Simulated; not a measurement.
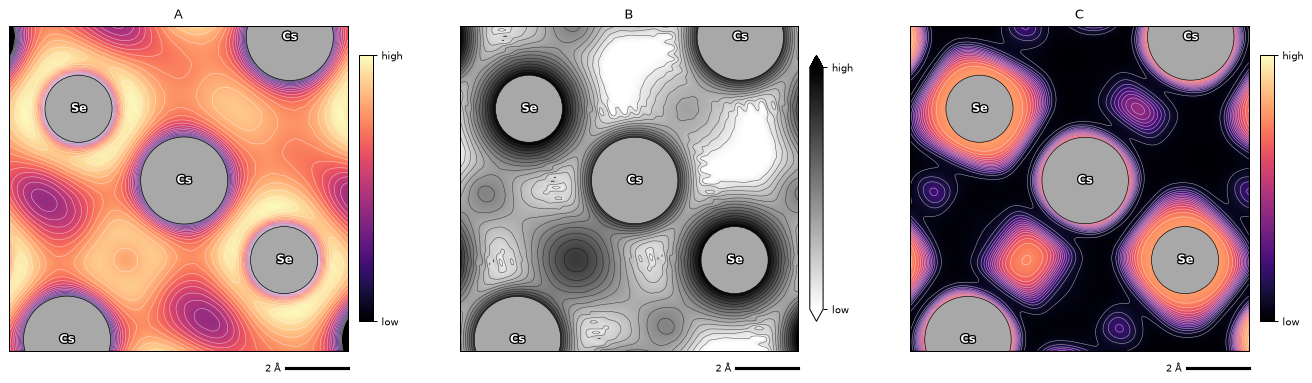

Cs15Se8 (cell charge −1, with a compensating background) (cell with a defect): 3 fields on the (001) plane of the calculation cell, with unlabelled colour scales. Grey discs cover the atomic cores.

Theory: DFT PBE, scalar-relativistic, plane waves, PAW.

```xyz
23
Lattice="6.0481 0.0000 -8.2163 6.0481 0.0000 8.2163 0.0000 -10.5247 0.0000" Properties=species:S:1:pos:R:3 pbc="T T T"
Cs    9.0722   -0.5135   -0.0943
Cs   11.4116   -4.9387   -0.0674
Cs    3.0241   -0.1005   -0.0590
Cs    6.7328   -4.9387   -0.0674
Cs    9.0722   -0.5135   -4.0138
Cs    5.3635   -4.9387    4.1755
Cs    3.0241   -0.1005   -4.0492
Cs    6.7328   -4.9387   -4.0408
Cs    5.8915   -8.7181    6.1623
Cs    3.0241   -3.7663   -2.0541
Cs    6.2048   -8.7181   -2.0541
Cs    3.0241   -7.0303    1.5371
Cs    6.0481   -1.6998    2.0541
Cs    9.0722   -7.0303    2.5711
Cs    6.0481   -1.6998   -6.1623
Se    9.0722   -6.6968   -2.0541
Se    5.9748   -1.7917    6.1623
Se    3.0241   -7.3150   -2.0541
Se    6.1214   -1.7917   -2.0541
Se    3.0241   -3.4303    1.8355
Se    6.0481   -8.8201    2.0541
Se    9.0722   -3.4303    2.2726
Se    6.0481   -8.8201   -6.1623
```

### Match the panels to the quantities (electron localisation function, electrostatic potential energy of an electron and valence pseudo-density).

Panel A: electrostatic potential energy of an electron (low next to the atoms, rising into the space between them). Panel B: valence pseudo-density. Panel C: electron localisation function.

Run time: the PBE relaxation behind this (23 atoms in its input) needed 3.4 min (wall time) on 4 threads of Arm Neoverse V1, with a peak memory of 3.7 GiB. Command: `dft run input.yaml --threads 4 --pin off --max-ram 9216MiB --backend cpu --events-out ev --progress --plain --runs-dir out`. The host was shared, and the program was a development build.
